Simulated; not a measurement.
# Run report: TiO, band-structure calculation

TiO (P-6m2, 2 atoms in the cell), computed with DFT PBEsol, scalar-relativistic, plane waves, PAW, no spin polarisation.

The structure derives from an entry of the Crystallography Open Database. Figures and captions count atoms from 1; the log counts them from 0 in places.

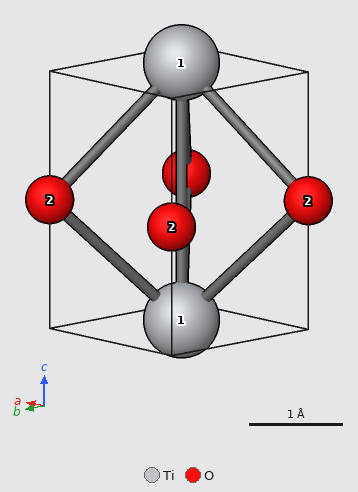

The input geometry (ball-and-stick view of the cell of the calculation, seen at an oblique angle; atoms are numbered from 1 in the order of the input). Near neighbours in the crystal (not all of them lie inside the picture): Ti has 6 O at 2.13 Å and 8 Ti at 2.79 Å; O has 6 Ti at 2.13 Å.

### Input
```yaml
crystal:
  lattice:
    - [2.7888858285, 0.0, 0.0]
    - [-1.3944429142, 2.4152459758, 0.0]
    - [0.0, 0.0, 2.7940761175]
  atoms:
    - { symbol: Ti, position: [0.6666666667, 0.3333333333, 0.0] }
    - { symbol: O, position: [0.0, 0.0, 0.5] }
basis:
  ecutwfc: 420
kpoints:
  mp_grid: { grid: [18, 18, 16] }
  band_path:
    path:
      - [[0.0, 0.0, 0.0], [0.5, 0.0, 0.0], [0.33333333, 0.33333333, 0.0], [0.0, 0.0, 0.0], [0.0, 0.0, 0.5], [0.5, 0.0, 0.5], [0.33333333, 0.33333333, 0.5], [0.0, 0.0, 0.5]]
      - [[0.5, 0.0, 0.5], [0.5, 0.0, 0.0]]
      - [[0.33333333, 0.33333333, 0.5], [0.33333333, 0.33333333, 0.0]]
    npoints: 14
hamiltonian:
  xc: pbesol
scf:
  occupations: { method: gaussian, width: 0.1 }
  n_extra_bands: 6
output:
  forces: true
  stress: true
  eigenvalues: true
  populations: true
  dos: { projected: true, de: 0.02, nscf_kmesh: { grid: [27, 27, 24] } }
  bader: true
```

Run as:
```bash
dft run input.yaml --threads 1 --pin off --max-ram 2560MiB --backend cpu --events-out ev --progress --plain --runs-dir out
```

### Log
```
scf.n_extra_bands = 6 over 9 filled bands (N_el = 18.0): the run solves 15 bands
Engine: dft, x86_64-unknown-linux-gnu
Pseudopotentials: kind: paw
Pseudopotential: Ti, paw, valence charge 12, recommended cutoff 420 eV (normal), Ti.paw
Pseudopotential: O, paw, valence charge 6, recommended cutoff 420 eV (normal), O.paw
Functional definition: PBEsol
  exchange = pbesol_x
  correlation = pbesol_c
Crystal: 2 atoms, lattice volume = 18.820 Å³
Basis set: ecut = 420 eV, 393 PW (Γ), exchange–correlation on 40×40×40 points (8 copies of the dense FFT grid, shifted against one another)
Bands: 15, of which v1, the nominal top of the filled ones, is band 9 counted from 1 (8 counted from 0)
Symmetry: 12 space group operations
Space group: P-6m2 (ITA 187), of the structure as read, at distance tolerance 2.7e-5 Å
k-points: 333 of 5184 (time reversal used)
Non-local potential: Ti, projectors of the file, l = 0: 3, l = 1: 2, l = 2: 3, l = 3: 1
Non-local potential: O, projectors of the file, l = 0: 2, l = 1: 2, l = 2: 1
PAW form: soft (Blöchl's): semilocal exchange-correlation on the pseudo side does not see the compensation charge
PAW frozen core: Ti, regenerated for the run's functional, and the local potential with it (the file was generated under x = pbe(κ = 0.804, μ = 0.2195149727645171), c = pbe(β = 0.06672455060314922))
PAW frozen core: O, regenerated for the run's functional, and the local potential with it (the file was generated under x = pbe(κ = 0.804, μ = 0.2195149727645171), c = pbe(β = 0.06672455060314922))
PAW one-centre angular grid: Ti, 590 points (default); XC on 64 Gauss nodes
PAW one-centre angular grid: O, 110 points (default); XC on 64 Gauss nodes
Initial density: superposition of atomic densities (neutral atoms: chi_scale 0, normalization atom), corrected by the library's trained network
Initial wavefunctions: pseudopotential atomic-orbital guess
Functional: x = pbesol(κ = 0.804, μ = 0.12345679012345678), c = pbesol(β = 0.046)
SCF iter   1: F=—  HF=-3037.438829 eV  |F-HF|=—  |Δ(HF+E_count)|=         —  Δρ=2.14e-2  dr2=6.19e-2  ethr=1.77e-3  ⟨swp⟩=4.7  Hψ=23393  notcnv=0
preconditioner: auto → none  [metal: Δε(μ)=0.145 eV  Ē_g=22.799 eV  σ=0.100 eV  W_gap=0.50  n_scr=8 (ndim 8)  ℏωp=34.2 eV  f_vac=0.000  D(μ)=0.04/eV (n_scr^D=0)  sad-step TF]
SCF iter   2: F=—  HF=-3037.426440 eV  |F-HF|=—  |Δ(HF+E_count)|=   1.24e-2  Δρ=1.11e-2  dr2=2.02e-2  ethr=3.44e-4  ⟨swp⟩=2.0  Hψ=9082  notcnv=0  defer=425
SCF iter   3: F=—  HF=-3037.420971 eV  |F-HF|=—  |Δ(HF+E_count)|=   5.47e-3  Δρ=1.06e-3  dr2=2.46e-4  ethr=1.12e-4  ⟨swp⟩=2.2  Hψ=6053  notcnv=0  defer=425
SCF iter   4: F=—  HF=-3037.420908 eV  |F-HF|=—  |Δ(HF+E_count)|=   6.29e-5  Δρ=1.55e-4  dr2=3.39e-6  ethr=1.37e-6  ⟨swp⟩=2.2  Hψ=5687  notcnv=0  defer=425
SCF iter   5: F=—  HF=-3037.420875 eV  |F-HF|=—  |Δ(HF+E_count)|=   3.27e-5  Δρ=2.46e-5  dr2=5.41e-8  ethr=1.88e-8  ⟨swp⟩=2.0  Hψ=7097  notcnv=0  defer=425
SCF iter   6: F=-3037.420875 eV  HF=-3037.420875 eV  |F-HF|=6.83e-10  |Δ(HF+E_count)|=   2.34e-8  Δρ=2.96e-6  dr2=1.06e-9  ethr=3.00e-10  ⟨swp⟩=5.0  Hψ=20059  notcnv=0
SCF 1 converged in 6 iterations: F = -3037.420875 eV  dr2 = 1.06e-9
  greatest PAW one-centre occupation: 0.999 electrons in one spin orbital (limit 2), on the Ti atom at site 0 (counted from 0), in its partial waves of l = 0
```

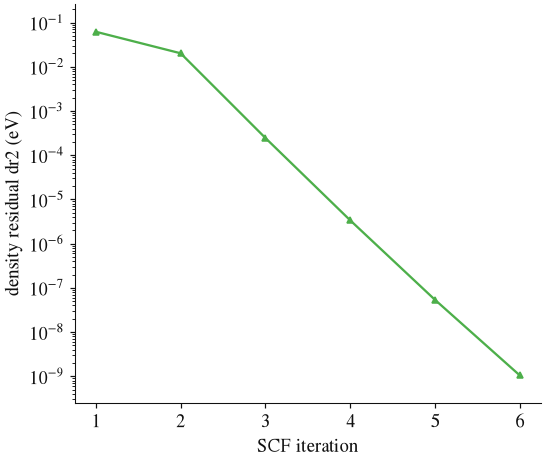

Convergence of the self-consistent field: density residual dr2 against the SCF iteration. The residual falls at every step.

```
NSCF: frozen V_eff on 129 k-points
NSCF: frozen V_eff on 975 k-points
SCF converged after 6 iterations
Free energy (F): -3037.420875 eV
Harris-Foulkes:  -3037.420875 eV  (|F-HF|=6.83e-10)
Internal energy: -3037.420669 eV  (E = F + TS)
E sigma→0 (E₀):  -3037.420772 eV
Entropy (-TS):   -0.000206 eV (-0.103 meV/atom)
Fermi energy:    17.468149 eV
--- Per-component energies (eV) ---
  E_band       = -90.580706
  E_kinetic    = 452.322311
  E_local      = -882.697477  (includes V_loc(G=0)·N_el)
  E_nonlocal   = 57.649012
  E_hartree    = 353.438373
  E_xc         = -171.648556
  E_vxc        = -217.901588  (∫ρ·V_xc dr)
  E_paw        = -1175.360110  (= ΣΔE_a)
  E_vpaw       = -206.832079  (= ΣTr[D̂ρ^β])
  E_aug_tail   = 0.002434  (compensation charges beyond the density's cutoff)
  E_ewald      = -1671.301326
  E_core_change = 0.174672  (= ΣΔE_core)
  E_smearing   = -0.000206  (= −TS)
  E_closure    = 0.000000  (closes the sum)
  Σ components = -3037.420875   (vs F -3037.420875, Δ=0.00e0)
--- Forces (eV/Å), atoms counted from 1 ---
  atom   1  Ti    -0.00000000     0.00000000     0.00000000
  atom   2  O      0.00000000     0.00000000     0.00000000
  max |Σ_I F_I| component: 3.52e-16 eV/Å
--- Stress (GPa, compression-positive) ---
       -0.015051       0.000000       0.000000
        0.000000      -0.015051      -0.000000
        0.000000      -0.000000      -0.034317
  P = ⅓ Tr σ = -0.0215 GPa (-0.215 kbar)
--- Band table (eV; the first three rows and the last of 333) ---
  k-point 0: bands = ["-40.0091", "-16.2790", "-15.8998", "-15.8998", "-4.5822", "11.6717", "11.6717", "11.9441", "14.4063", "19.2054", "19.2054", "19.2071", "19.6537", "19.6537", "31.7302"]
  k-point 1: bands = ["-40.0060", "-16.3118", "-15.8975", "-15.8975", "-4.5316", "11.6679", "11.6874", "11.6874", "14.6513", "18.9778", "18.9778", "19.3360", "19.8094", "19.8094", "31.7755"]
  k-point 2: bands = ["-39.9970", "-16.4040", "-15.8911", "-15.8911", "-4.3870", "11.0396", "11.7321", "11.7321", "15.2045", "18.5978", "18.5978", "19.7022", "19.9822", "19.9822", "31.7815"]
  k-point 332: bands = ["-39.7656", "-16.7021", "-16.4411", "-16.3708", "-3.3228", "8.5071", "9.4940", "11.0704", "17.1545", "19.4652", "20.3313", "21.0040", "21.4061", "26.5612", "29.5338"]
--- Löwdin populations: 2 sites ---
  site symbol       q [e]
     0     Ti     11.2765
     1      O      6.6300
  spilling = 0.005192 (of n_electrons = 18.000000)
--- Bader charges: 2 sites ---
  site symbol  charge [e]  shift [e]
     0     Ti      1.2987     0.0003
     1      O     -1.2987     0.0003
  estimated error of the sums over rays = 4.6e-4 e
```

### File bader_charges.tsv
```
# site	symbol	x_ang	y_ang	z_ang	partial_charge_e	electrons	volume_ang3	relative_density_drop	shared_charge_e	partial_wave_shift_e
# quadrature_error_electrons = 4.6e-4
0	Ti	1.3944	0.8051	0.0000	1.29866	20.70134	9.36	-	1.29866	0.00033
1	O	0.0000	0.0000	1.3970	-1.29866	9.29866	9.46	-	-1.29866	0.00033
```

### File populations.tsv
```
# site	symbol	l	j	q
# orbitals = lowdin
# n_electrons = 18.000000
# spilling = 0.005192
0	Ti	0_3S	-	1.900148
0	Ti	0_4S	-	0.495277
0	Ti	1_3P	-	5.984859
0	Ti	2_3D	-	2.896223
1	O	0_2S	-	1.708912
1	O	1_2P	-	4.921122
```

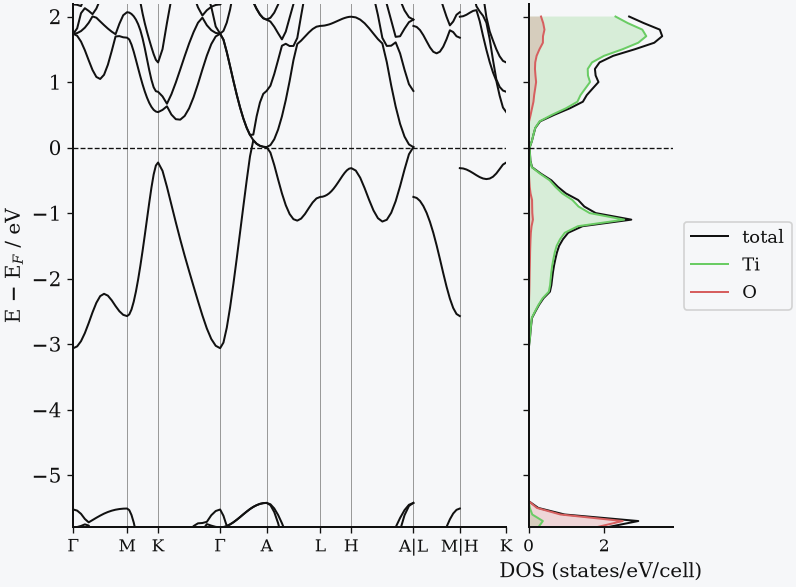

Band structure along Γ–M–K–Γ–A–L–H–A|L–M|H–K and density of states (projected on Löwdin-orthogonalised atomic shells), with energies from the Fermi level. Bands cross the Fermi level: a metal at this level of theory.

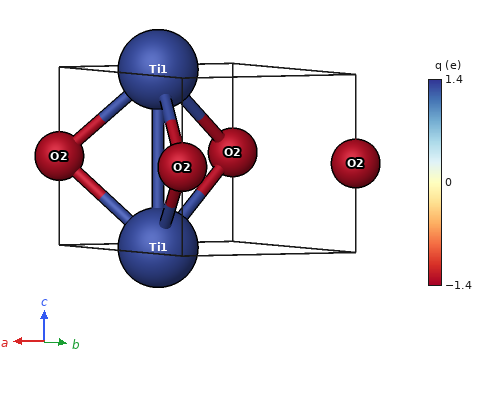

Bader charges, as the colour of each atom (ball-and-stick view of the cell of the calculation, seen at an oblique angle; atoms are numbered from 1 in the order of the input). By element: Ti +1.30 and O −1.30 e.

### Summary

- outcome: converged
- space group (tolerance 0.01 Å): P-6m2 (187)
- electrons treated: 18
- free energy: −3037.4209 eV
- Fermi energy: 17.468 eV
- gap on the k-point mesh: none (metallic)
- pressure: −0.02 GPa
- largest force (length of the vector): under 0.001 eV/Å
- hardware: 1 thread of Intel Xeon @ 2.50GHz (Skylake/Cascade Lake), 192 GiB of memory available, shared host
- wall time: 55 s
- peak memory: 0.46 GiB
